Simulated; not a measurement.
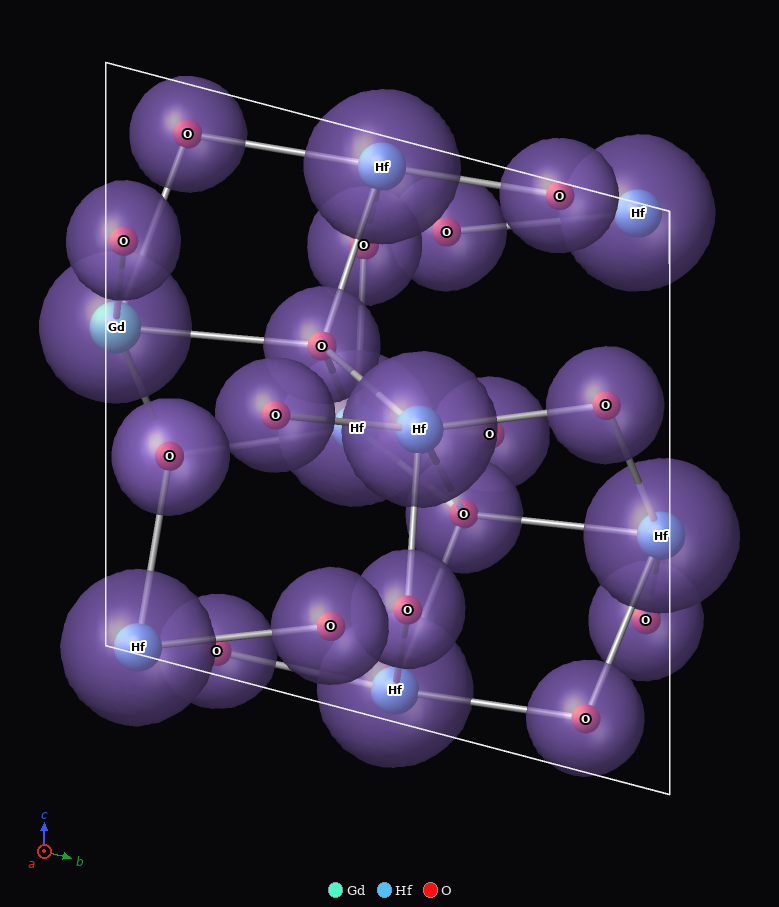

Figure. GdHf$_{7}$O$_{16}$ (cell charge −1, with a compensating background) (cell with a defect). Isosurface of the valence charge density (pseudo) at 1.5 e/Å³ (purple), seen along the a axis. Sticks mark near contacts.

Spin-polarised.

Theory: DFT PBE, scalar-relativistic, plane waves, PAW.

In a PAW calculation such maps are meaningful between the atoms, not at the nuclei.

```
Gd Hf O
1.0
    -4.26780    0.00000   -5.27153
     5.16092    5.21212   -0.00536
     5.16092   -5.21212   -0.00536
Gd Hf O
1 7 16
Direct
  0.29050 0.01742 0.55020
  0.29070 0.51306 0.05436
  0.20327 0.44495 0.48612
  0.20944 0.94366 0.98194
  0.71000 0.48999 0.94659
  0.70565 0.98496 0.44011
  0.79287 0.05703 0.01169
  0.79073 0.55611 0.51262
  0.00213 0.11343 0.35373
  0.02118 0.60485 0.86358
  0.49404 0.14577 0.91455
  0.47212 0.63528 0.38809
  0.98170 0.39916 0.13477
  0.96552 0.88765 0.63845
  0.52926 0.38372 0.61175
  0.51896 0.85160 0.09202
  0.67617 0.03196 0.70161
  0.65971 0.53560 0.19793
  0.84899 0.80549 0.97743
  0.83494 0.30175 0.47239
  0.33779 0.45875 0.80356
  0.34933 0.95858 0.28921
  0.15026 0.68177 0.53673
  0.16474 0.19748 0.04056
```

How is the density connected at this value?

At this value the density breaks into separate islands; it holds about 75 % of the electrons treated as valence (semicore included). It bridges none of the near contacts. It is pinched off along the sampled Hf–O (1.99 Å), Gd–O (2.19 Å), Hf–O (2.03 Å) and Hf–O (2.07 Å) contacts. On the grid the lowest density along these lines, outside the cores, is 0.94 e/Å³ (Hf–O, 1.99 Å), 0.58 e/Å³ (Gd–O, 2.19 Å), 0.83 e/Å³ (Hf–O, 2.03 Å) and 0.75 e/Å³ (Hf–O, 2.07 Å).

Run time: the PBE relaxation behind this (24 atoms in its input) took 63 s of wall time on 8 threads of Arm Neoverse V2, with a peak memory of 2.2 GiB. The command was `dft run input.yaml --threads 8 --pin off --max-ram 16384MiB --backend cpu --events-out ev --progress --plain --runs-dir out`. The host was shared, and the program was a development build.
